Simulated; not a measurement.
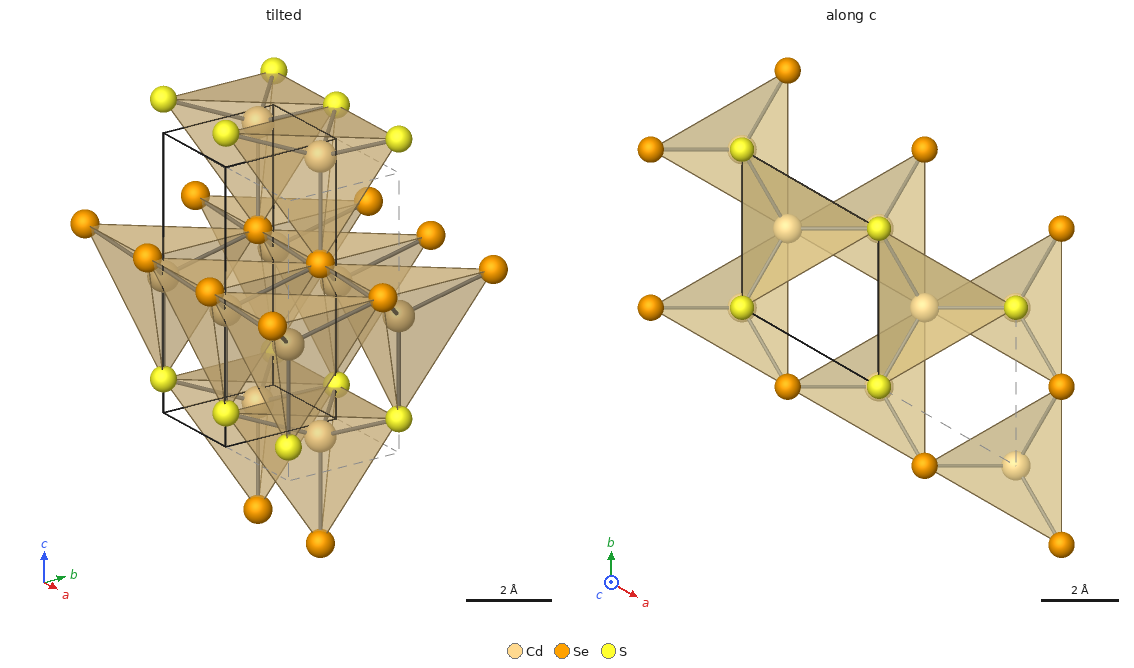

This polyhedral model is shown slightly off an axis and along the c axis. The picture spans 2×1×1 cells, one conventional unit cell being drawn with solid lines. Some neighbours outside the box are added.

Cd2SeS, space group P3m1 (No. 156), a = 4.14 Å, b = 4.14 Å, c = 6.76 Å, α = 90.00°, β = 90.00°, γ = 120.00°.

Level of theory and settings: DFT r2SCAN, scalar-relativistic, plane waves, PAW, an energy cutoff of 500 eV, k-point mesh 6×6×4, Gaussian smearing of 0.02 eV, no spin polarisation.

Question: What does the calculation say: metal or gapped?

Answer: A semiconductor at this level, with a gap of 1.38 eV on the k-mesh (the true edges may lie between mesh points, so the gap can be somewhat smaller).

The model was built from a structure listed in the Materials Project. It was relaxed with the program, DFT r2SCAN, scalar-relativistic, plane waves, PAW under a constraint or pressure on the cell, so some stress remains.

At this level of theory the cell isn't at rest (compressed, at 5 GPa), so its distances can differ from those at equilibrium, the more so the softer the solid.

Run time: the run behind this (4 atoms in its input) took 61 s (wall time) on one thread of Intel Xeon Platinum 8488C (Sapphire Rapids), with a peak memory of 0.67 GiB. Launch command: `dft run input.yaml --threads 1 --pin off --max-ram 2560MiB --backend cpu --events-out ev --progress --plain --runs-dir out`. The host was shared, and the program was a development build.
